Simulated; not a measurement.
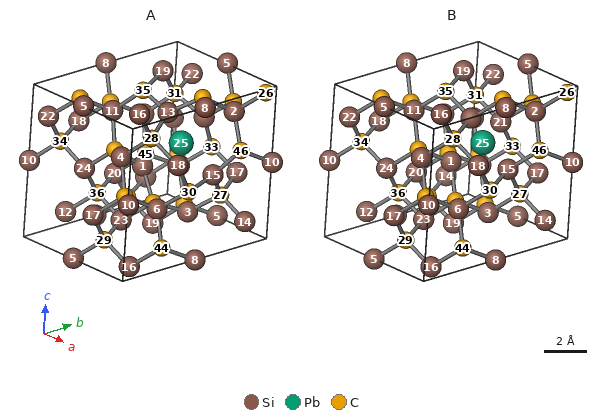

Two geometries of a defect cell of composition Si24PbC23, drawn at one scale. One is the start of a relaxation, the other its converged end. A ball-and-stick model of the cell of the calculation (origin shifted), seen from a free direction.

Level of theory: DFT PBE, scalar-relativistic, plane waves, PAW. (plane-wave cutoff 420 eV; k-point mesh 2 × 2 × 2; occupations gaussian; smearing width 0.01 eV; mesh shifted by (0.5, 0.5, 0.5); no spin polarisation; atoms relaxed in a fixed cell; force threshold 0.025 eV/Å; at most 45 steps)

Which geometry has the lower energy?

Structure A is the relaxed one. Case: Pb on a C site (b), charge +0, atoms relaxed at the host's cell. The largest move is that of a Si atom, 0.45 Å along [−1 −1 −1]. By element the largest moves are Si 0.45 Å, C 0.12 Å, Pb 0.03 Å. The cell doesn't change. Some distances before and after: Si–Si 3.102 → 3.830 Å, Si–Si 3.092 → 3.769 Å, Pb–Si 1.893 → 2.329 Å, Si–Si 3.102 → 2.797 Å. Bond angles that change, for instance: Si–C–Si 109.4° → 96.9°, Si–C–Si 109.5° → 97.2°, Si–C–Si 109.5° → 99.0°. Over 6 geometry steps the energy falls by 14.784 eV per cell of the calculation. The largest force component goes from 21 to 0.007 eV/Å. The run took 62 s on 4 threads of Arm Neoverse V1 (shared host), peak memory 1.1 GiB.

Limits of the set-up: the periodic images lie only 8.0 Å apart, so the values are limited by the cell's size.
